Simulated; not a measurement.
# Ge: what the fields show

The calculation's input:

```
crystal:
  lattice:
    - [0.0, 2.88574, 5.115665]
    - [2.630497, 0.0, 5.115665]
    - [2.630497, 2.88574, 0.0]
  atoms:
    - { symbol: Ge, position: [0.72649, 0.27351, 0.72649] }
    - { symbol: Ge, position: [0.27351, 0.72649, 0.27351] }
    - { symbol: Ge, position: [0.218133, 0.218133, 0.781867] }
    - { symbol: Ge, position: [0.781867, 0.781867, 0.218133] }
hamiltonian:
  xc: { exchange: pbe, correlation: pbe, exx: { coeff: 0.5, omega: 0.2 } }
  pseudopotentials: { kind: paw }
kpoints:
  mp_grid: { grid: [4, 4, 4] }
scf:
  occupations: { method: fermi_dirac, width: 0.05 }
output:
  forces: true
  stress: true
  eigenvalues: true
  write_density: true
  write_potential: true
  elf: true
  volumetric_format: npy
```

Command:

```sh
dft run input.yaml --threads 2 --pin off --max-ram 5632MiB --backend cpu --events-out ev --progress --plain --runs-dir out
```

Below, planes, directions and counts refer to the conventional cell (a = 5.26 Å, b = 5.77 Å, c = 10.23 Å, α = 90.00°, β = 90.00°, γ = 90.00°).

Space group Fmmm; a cell that goes back to a database of computed crystals (as listed there, or changed since), not necessarily the ambient phase; not relaxed (largest force 0.3 eV/Å); computed pressure about −6 GPa in this cell.

Computed with Kohn-Sham DFT of a periodic cell, HSE06 form with a typed share of exact exchange, built-in PAW.

The density is the valence pseudo-density of a PAW calculation; it isn't the true density close to the nuclei.

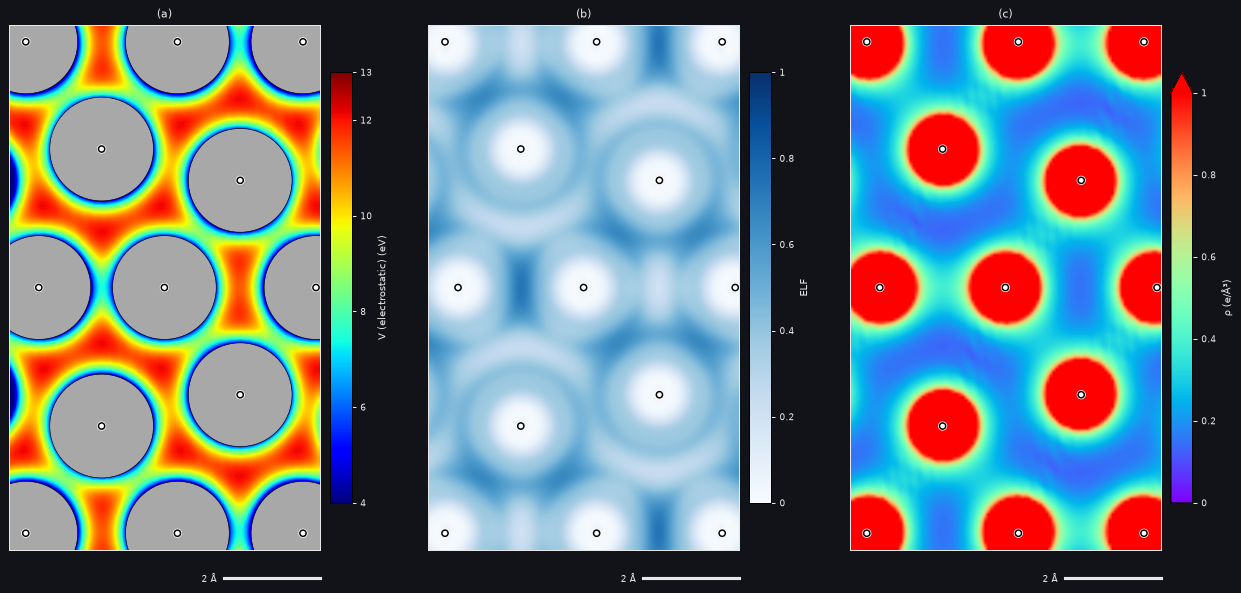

Figure 1. (a) electrostatic potential (local pseudopotential plus Hartree) felt by an electron; (b) ELF; (c) valence electron density on the (100) plane of the conventional cell. Circles mark the nuclei in the plane (Ge). Grey discs cover the atomic cores in the potential map.

What do the fields say about this system?

Atoms in the plane: Ge. Ge–Ge (2.61 Å): the density is about 0.38 e/Å³ at the midpoint; the ELF peaks at about 0.75 between the atoms. Ge–Ge (2.73 Å): ρ at the midpoint is about 0.33 e/Å³; the ELF peaks at about 0.65 between the atoms. Between the atoms the lowest density in this plane is 0.13 e/Å³. Outside the cores the potential energy rises away from the atoms and is highest about 1.7 Å from the nearest atoms; its zero is arbitrary.

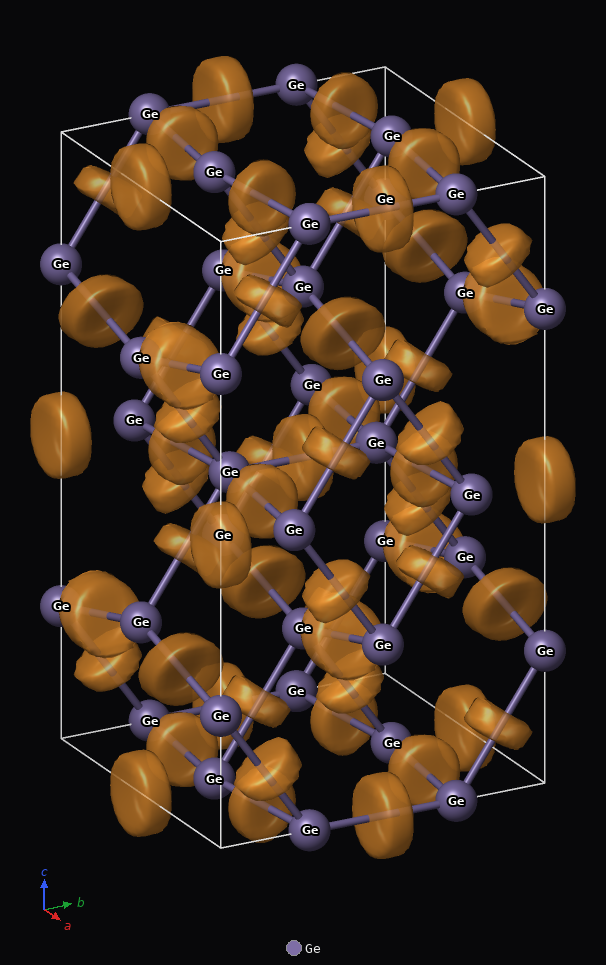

Figure 2. Isosurface of the electron localisation function at 0.55 (orange), seen at an oblique angle. Only the valence region is drawn (cores and ρ < 0.01 e/Å³ removed). Sticks mark near contacts.

What do the ELF domains correspond to?

At this value the surface marks out 36 regions between bonded Ge–Ge atoms, counted in one cell of 16 atoms. Any copies at cell faces, edges or corners count once. Along the contacts the grid gives the following. Ge–Ge (2.71 Å): the ELF peaks at about 0.75 between the atoms.

Does the calculation make it a metal, or give it a gap?

It is gapless in this calculation (a metal or semimetal).

Timing: a run of the calculation behind this (4 atoms in its input) took 73 s of wall time on 2 threads of Intel Xeon at 2.7 GHz, with a peak memory of 1.4 GiB. The host was shared with other jobs. The program was a development build.
